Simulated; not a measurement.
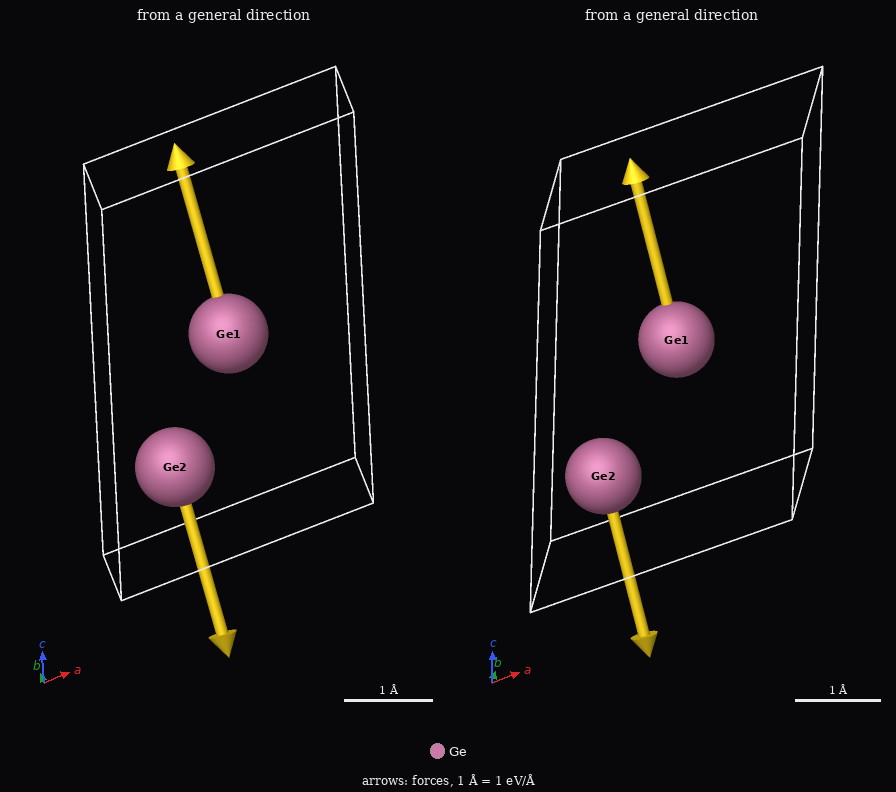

Spheres-only representation of a periodic structure, projected from two general directions. The parallelepiped is the cell (the run's own, in a reduced setting). The arrows are the computed forces on the atoms.

System: Ge. The calculation used DFT PBE, scalar-relativistic, plane waves, PAW, with an energy cutoff of 420 eV, k-points about 0.13 Å⁻¹ apart, Gaussian smearing of 0.15 eV, no spin polarisation.

Q: Do the forces show a relaxed structure?

A: No. The atoms still feel forces of up to about 1.9 eV/Å, far above a usual threshold of 0.01 to 0.03 eV/Å.

Q: Name the atom under the greatest force.

A: Ge1 and Ge2, about 1.9 eV/Å.

It goes back to a measured structure from the Crystallography Open Database. The cell was then strained or its atoms displaced on purpose. An electronic-structure calculation with the program was run on it.

Time and hardware: the PBE single point behind this (2 atoms in its input) needed 15 s of wall time on one thread of AMD EPYC 7R43 (Zen 3), with a peak memory of 0.59 GiB. The host was shared with other jobs. The program was a development build.
